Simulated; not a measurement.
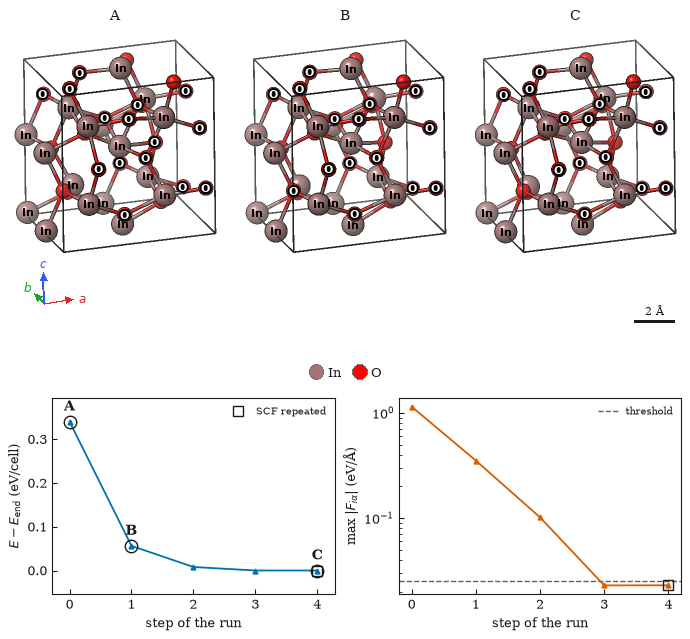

Frames of a relaxation of a defect cell of composition In$_{16}$O$_{23}$ (cell charge +1), marked on the history of the run. A ball-and-stick model of the cell of the calculation (origin shifted), seen slightly off an axis.

Case: O vacancy (site e), charge +1, atoms relaxed at the host's cell.

Method: DFT PBE, scalar-relativistic, plane waves, PAW. (plane-wave cutoff 420 eV; k-point mesh 2 × 2 × 2; occupations gaussian; smearing width 0.01 eV; mesh shifted by (0.5, 0.5, 0.5); collinear spin; atoms relaxed in a fixed cell; force threshold 0.025 eV/Å; at most 45 steps)

Question: Describe the path.

Answer: The largest moves, 0.24 Å, are those of In atoms. By element the largest moves are In 0.24 Å, O 0.10 Å. The lattice vectors keep their values. Some distances before and after: In–O 2.363 → 2.206 Å, In–O 2.307 → 2.253 Å, In–O 2.191 → 2.143 Å, In–O 2.302 → 2.346 Å. Among the angles between lasting bonds that change: O–In–O 153.8° → 163.9°, O–In–O 86.7° → 94.3°, In–O–In 96.2° → 103.1°. After 3 accepted moves (4 points after the start) the energy has fallen by 0.340 eV per cell of the calculation. Largest force component: 1.1 eV/Å at the start, 0.023 eV/Å at the end. 1 step only repeated the SCF at the same geometry. From step 0 to 1: In atoms move most (0.19 Å), energy −0.284 eV per cell of the calculation. From step 1 to 4: In atoms move most (0.05 Å), energy −56.3 meV per cell of the calculation.

```csv
step,"E − E(0), meV/atom","largest force component, eV/Å",note
0,0.00,1.1445,
1,-7.28,0.3519,
2,-8.52,0.1015,
3,-8.72,0.0229,
4,-8.72,0.0229,"same geometry, SCF repeated"
```

Limits of the set-up: the periodic images lie only 8.1 Å apart, so the values are limited by the cell's size; the cell is charged, on a uniform background, and energies carry no finite-size correction.

Timing: the PBE relaxation behind this (39 atoms in its input) needed 88 s (wall time) on 4 threads of Intel Xeon 6975P-C (Granite Rapids), with a peak memory of 2.5 GiB. The command was `dft run input.yaml --threads 4 --pin off --max-ram 10240MiB --backend cpu --events-out ev --progress --plain --runs-dir out`. The machine was shared, so the time is rough. The program was a development build.
